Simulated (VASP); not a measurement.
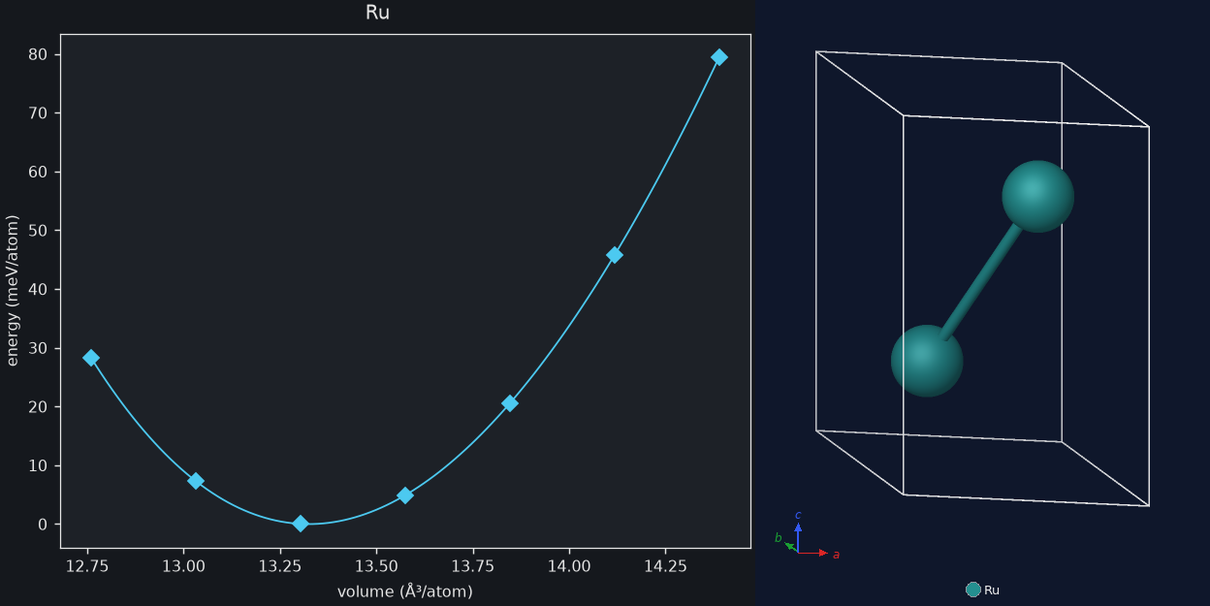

The figure shows the energy against volume for Ru, space group P6_3/mmc (No. 194). The conventional cell is drawn beside the plot.

The given structure:
```
CELL_PARAMETERS angstrom
2.70580 0.00000 0.00000
-1.35290 2.34329 0.00000
0.00000 0.00000 4.28190
ATOMIC_POSITIONS crystal
Ru 0.66667 0.33333 0.75000
Ru 0.33333 0.66667 0.25000
```

Computed with VASP 6.6.1: plane-wave DFT, no spin polarisation; energies at scaled volumes of the given cell, shape and fractions fixed, counted from the fit's minimum, third-order Birch-Murnaghan fit. Level: PBEsol.

| setting | value |
| --- | --- |
| k mesh | 11×11×6 |
| occupations | Fermi–Dirac |
| smearing width | 0.05 eV |
| potentials | VASP PAW PBE potentials, recommended |
| wave cutoff | 520 eV |

From this curve and the settings, what does the calculation give for the pressure at the same points?

The pressure falls from 16.60 GPa at volume 12.76 Å³/atom to −22.31 GPa at 14.39 Å³/atom, and changes sign near 13.32 Å³/atom.

```json
{"volume (Å³/atom)": "12.76", "pressure (GPa)": "16.60"}
{"volume (Å³/atom)": "13.03", "pressure (GPa)": "8.04"}
{"volume (Å³/atom)": "13.30", "pressure (GPa)": "0.44"}
{"volume (Å³/atom)": "13.57", "pressure (GPa)": "-6.31"}
{"volume (Å³/atom)": "13.85", "pressure (GPa)": "-12.30"}
{"volume (Å³/atom)": "14.12", "pressure (GPa)": "-17.61"}
{"volume (Å³/atom)": "14.39", "pressure (GPa)": "-22.31"}
```

Caveats: the atomic fractions, and in a volume scan the shape, are frozen while scaling, which makes layered, chain and framework solids too stiff.

Wall time of the runs with 2 atoms in the input: PBEsol single point, 21 s; PBEsol equation of state (7 runs), 21 s to 2.8 min each. They ran on one MPI rank of AMD EPYC 7R13 (Zen 3). Launch command: `mpirun -np 1 vasp_std > vasp.out`. This isn't a like-for-like benchmark. The hosts were shared, so the times are rough.
